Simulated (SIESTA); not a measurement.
System: SnSe, space group Pnma (No. 62).

The given structure:
```cif
data_structure
_symmetry_space_group_name_H-M 'P 1'
_symmetry_Int_Tables_number 1
_cell_length_a 11.4200
_cell_length_b 4.1900
_cell_length_c 4.4600
_cell_angle_alpha 90.000
_cell_angle_beta 90.000
_cell_angle_gamma 90.000
_cell_volume 213.41
loop_
_atom_site_label
_atom_site_type_symbol
_atom_site_fract_x
_atom_site_fract_y
_atom_site_fract_z
_atom_site_occupancy
Sn1 Sn 0.87700 0.75000 0.90900 1
Sn2 Sn 0.62300 0.25000 0.40900 1
Sn3 Sn 0.37700 0.75000 0.59100 1
Sn4 Sn 0.12300 0.25000 0.09100 1
Se1 Se 0.64300 0.75000 0.98400 1
Se2 Se 0.85700 0.25000 0.48400 1
Se3 Se 0.14300 0.75000 0.51600 1
Se4 Se 0.35700 0.25000 0.01600 1
```

Calculation (SIESTA 5.4.2): DFT in numerical atomic orbitals with pseudopotentials, no spin polarisation; energies at scaled volumes of the given cell, shape and fractions fixed, counted from the fit's minimum, third-order Birch-Murnaghan fit. Level: LDA.

k mesh 2×4×4; occupations Fermi–Dirac; smearing width 0.05 eV; potentials PseudoDojo 0.4 standard, converted to PSML, two zetas on semicore shells; program settings basis DZP, mesh cutoff 500 Ry.

Describe the result: the energy against volume. The volume takes the values 25.08, 25.61, 26.14, 26.68, 27.21, 27.74, 28.28 Å³/atom.

A third-order Birch–Murnaghan fit gives V0 = 26.44 Å³/atom, B0 = 58.3 GPa and B′ = 3.9. The energy is 14.04 meV/atom at volume 25.08 Å³/atom and 20.68 meV/atom at 28.28 Å³/atom; the lowest computed point is at volume 26.68 Å³/atom (0.36 meV/atom), and no other minimum shows.

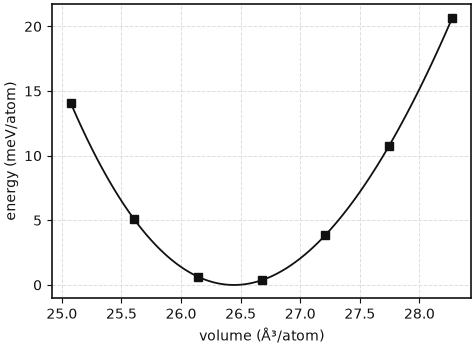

Note: mulliken charges mean little with such far-reaching orbitals; the atomic fractions, and in a volume scan the shape, are frozen while scaling, which makes layered, chain and framework solids too stiff.

The LDA equation of state behind this (8 atoms in its input) took 9.9 min (wall time) on one thread of Intel Xeon 6975P-C (Granite Rapids). The host was shared with other jobs, which can slow a run.
